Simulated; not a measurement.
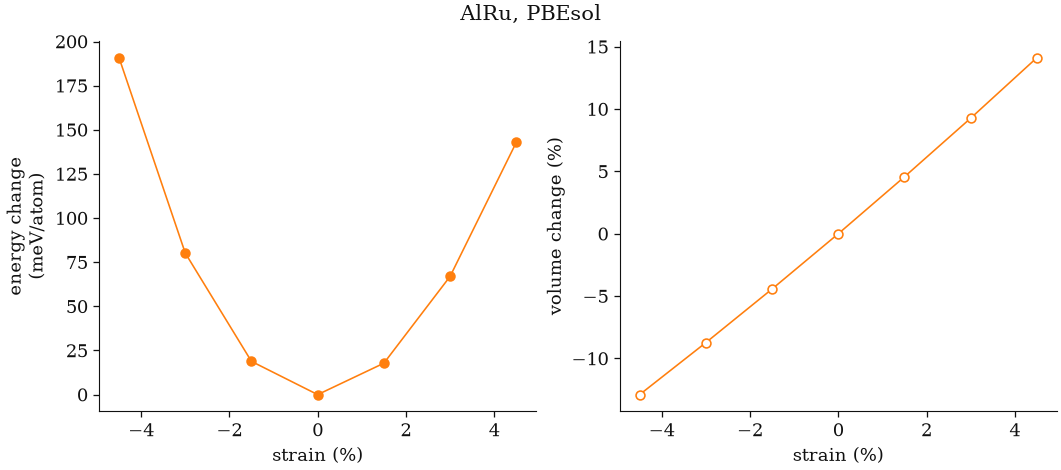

The figure shows the energy change and volume change against strain for AlRu, space group Pm-3m (No. 221).

Cell as given: a = 2.976 Å, b = 2.976 Å, c = 2.976 Å, α = 90.00°, β = 90.00°, γ = 90.00°; 2 atoms.

Calculation: energy, stress and cell of a relaxed crystal along a series of strains, atoms and what the cell freedom names relaxed within the symmetry; plane waves with PAW datasets, Γ-centred k mesh; energies extrapolated to zero smearing. Level: PBEsol, no spin polarisation.

```csv
setting,value
wave cutoff,420 eV
k mesh,18×18×18
occupations,Gaussian
smearing width,0.1 eV
strain kind,isotropic
cell freedom,"cell held, all vectors scaled"
```

The numbers behind the figure:

```
strain (%)  energy change (meV/atom)  volume change (%)
      -4.5                       191             -12.90
      -3.0                        80              -8.73
      -1.5                        19              -4.43
       0.0                         0               0.00
       1.5                        18               4.57
       3.0                        67               9.27
       4.5                       143              14.12
```

Timing: 7 timed runs behind this (PBEsol single point; inputs of 2 atoms) took 2.1 to 3.8 s of wall time each (median 2.4 s), on one thread of Arm Neoverse V1 or Intel Xeon 6975P-C (Granite Rapids). The hosts were shared, so the times are rough. The program was a development build.
